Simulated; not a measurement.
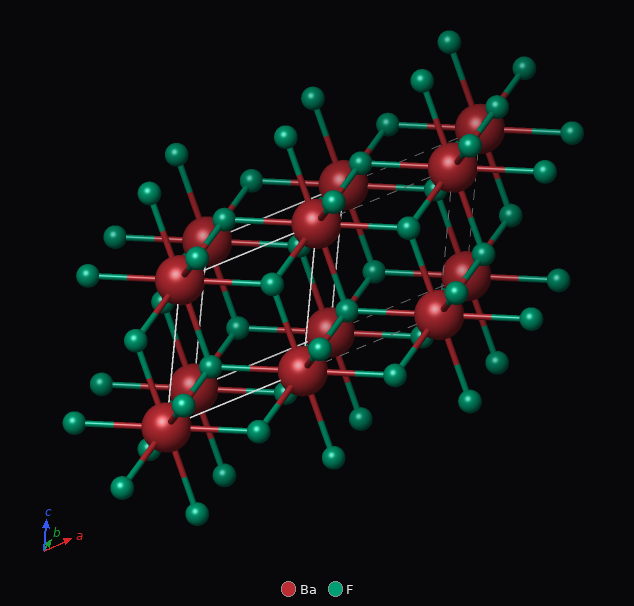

The structure above is drawn in ball-and-stick style and viewed slightly off an axis. The solid frame is a single simulation cell within a 2×1×1 block. Bonds that leave the box are completed with the atoms at their other ends.

This input was run:
```yaml
crystal:
  lattice:
    - [0.0, 3.348054, 3.348054]
    - [3.348054, 0.0, 3.348054]
    - [3.348054, 3.348054, 0.0]
  atoms:
    - { symbol: Ba, position: [0.0, 0.0, 0.0] }
    - { symbol: F, position: [0.25, 0.25, 0.25] }
    - { symbol: F, position: [0.75, 0.75, 0.75] }
basis:
  ecutwfc: 420
kpoints:
  mp_grid: { grid: [6, 6, 6] }
hamiltonian:
  xc: pbe
scf:
  occupations: { method: gaussian, width: 0.05 }
output:
  forces: true
  stress: true
  eigenvalues: true
```

Calculation details: DFT PBE, scalar-relativistic, plane waves, PAW; a basis cut at 420 eV, k-grid 6×6×6, Gaussian smearing of 0.05 eV, no spin polarisation.

Is it a metal or an insulator at this level of theory?

Answer. An insulator at this level, with a gap of 5.81 eV on the k-mesh (the true edges may lie between mesh points, so the gap can be somewhat smaller).

Would the cell expand or shrink if it could?

Answer. The computed pressure is -6.9 GPa (stretched: it would shrink).

The cell started as a structure as deposited in the Crystallography Open Database. The cell was then strained or its atoms displaced on purpose. The program was used for an electronic-structure calculation on it.

At this level of theory the cell isn't at rest (stretched, at -7 GPa), so its distances can differ from those at equilibrium, the more so the softer the solid.

Run time: the PBE single point behind this (3 atoms in its input) needed 1.6 s on one thread (processor not recorded). The program was a development build.
